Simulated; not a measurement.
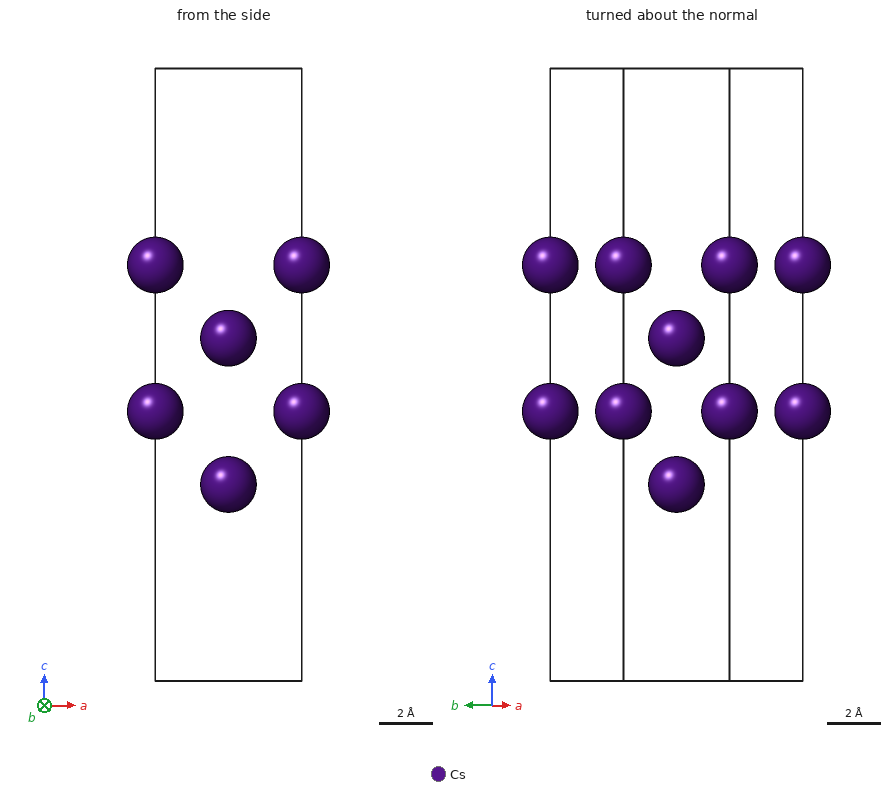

A spheres-only picture of a periodic slab, seen from the side and turned about the normal. The surface normal points up in side views; the box is the simulation cell.

The cell holds 4 Cs. The slab was cut from bulk Cs (Fm-3m).

### Estimate the thickness.

About 8 Å from the lowest to the highest atom, with about 15 Å of vacuum to the next image.

### Count the planes and say what each contains, starting at the top.

Four planes: Cs / Cs / Cs / Cs.

### Which lattice plane is parallel to the surface?

(1 1 0).

Run with an electronic-structure code, DFT r2SCAN, scalar-relativistic, plane waves, PAW and these settings: E_cut = 500 eV, k-points on a 6×5×1 grid, Gaussian smearing of 0.1 eV, no spin polarisation.

### State the work functions.

1.87 eV on both faces.

The starting point was a structure based on an entry of the Materials Project, from which, or from its relaxed cell, a slab was cut. The atoms were relaxed in a fixed cell with DFT r2SCAN, scalar-relativistic, plane waves, PAW.

The r2SCAN relaxation behind this (4 atoms in its input) needed 4.1 min on one thread (processor not recorded). Launch command: `dft run input.yaml --threads 1 --pin off --max-ram 3072MiB --backend cpu --events-out ev --progress --plain --runs-dir out`. The program was a development build.
